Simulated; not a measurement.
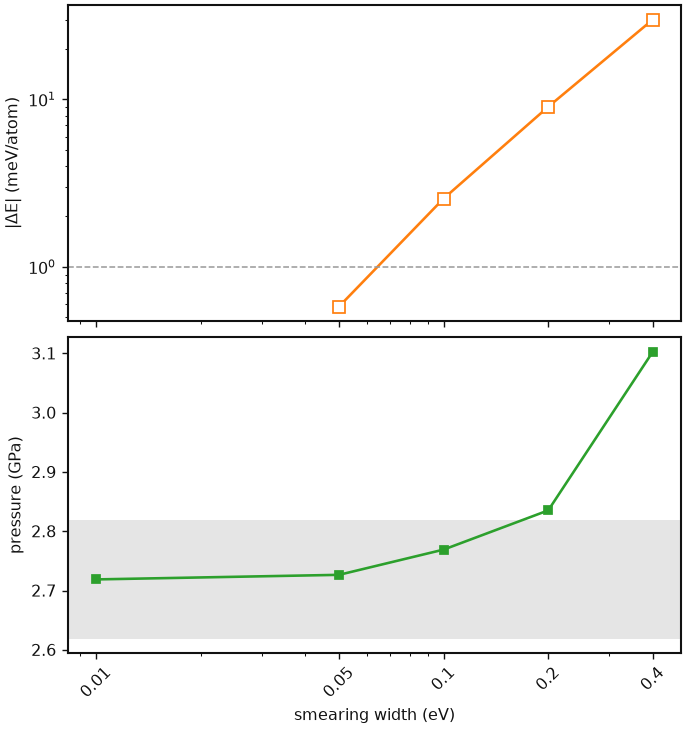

Convergence test: the smearing width is varied and all else is held.
MgRh (Pm-3m, 2 atoms in the cell); DFT PBE, scalar-relativistic, plane waves, PAW; cutoff 420 eV, 7×7×7 k-mesh, Gaussian smearing.
ΔE is the free energy less its value at the smallest setting, 0.01 eV.
Dashed lines or grey bands mark the tolerance: 1 meV/atom and 0.1 GPa.
On logarithmic panels, open markers lie below the reference value and filled ones above.

From which setting is the free energy converged to 1 meV/atom?

The free energy is within 1 meV/atom of the smallest setting's value from 0.05 eV down. It is off by 30 meV/atom at 0.4 eV, 9 meV/atom at 0.2 eV and 2.6 meV/atom at 0.1 eV (always below it). The free energy falls with the width because it holds the −TS term of the fractional occupations.

How does the pressure behave (tolerance 0.1 GPa)?

The pressure is within 0.1 GPa of the smallest setting's value from 0.1 eV down. It is 3.10 GPa at 0.4 eV, 2.84 GPa at 0.2 eV and 2.72 GPa at 0.01 eV.

Time and hardware: 5 timed runs behind this (PBE single point; inputs of 2 atoms) needed 0.83 to 1 s of wall time each (median 0.88 s), on 2 threads (processor not recorded). The program was a development build.
